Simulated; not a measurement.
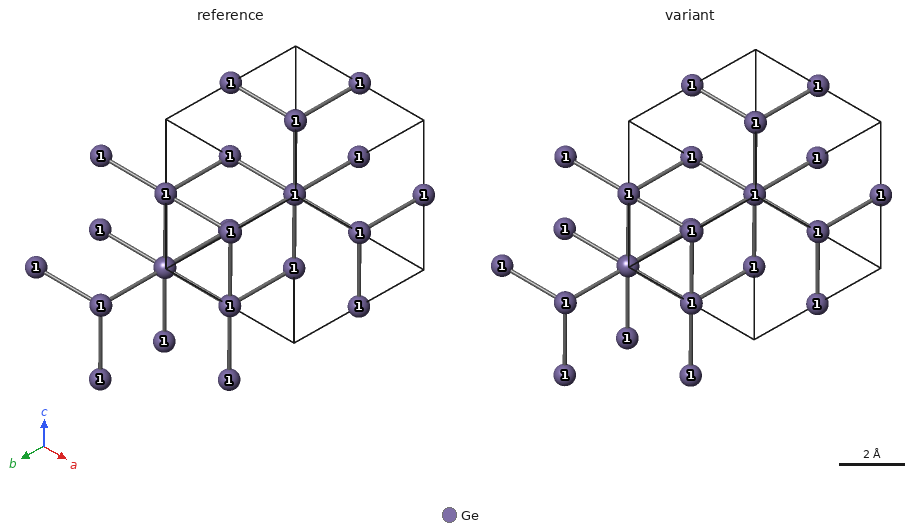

Left: a symmetric starting cell of Ge (made from another compound by putting Ge in place of Si). Right: the same structure after one change, at the same scale. Style: ball-and-stick. Shown: the conventional cell (4 times the calculation's cell), repeated 1 × 2 × 1 with one cell outlined, from a free direction. Lengths and directions refer to the drawn axes.

Computed with DFT PBE, scalar-relativistic, plane waves, PAW. (plane-wave cutoff 420 eV; k-point mesh 12 × 12 × 12; occupations gaussian; smearing width 0.02 eV; no spin polarisation)

> What distinguishes the right structure from the left one?

All lengths are scaled by −2.3 % (volume −6.7 %), the atoms keeping their fractional coordinates. No relaxation follows. The starting cell wasn't computed here and needn't be at equilibrium, so the pressure needn't be due to the change alone.

> And its effect?

Some distances before and after: Ge–Ge 2.466 → 2.410 Å. The space group stays Fd-3m (No. 227). The pressure is 7.9 GPa (not all of it need come from the change, since the unchanged cell can be under pressure at this level too). All forces vanish by symmetry.

The PBE single point behind this (2 atoms in its input) took 7 s of wall time on one thread (processor not recorded). The command was `dft run input.yaml --threads 1 --pin off --max-ram 1331MiB --backend cpu --events-out ev --progress --plain --runs-dir out`. The program was a development build.
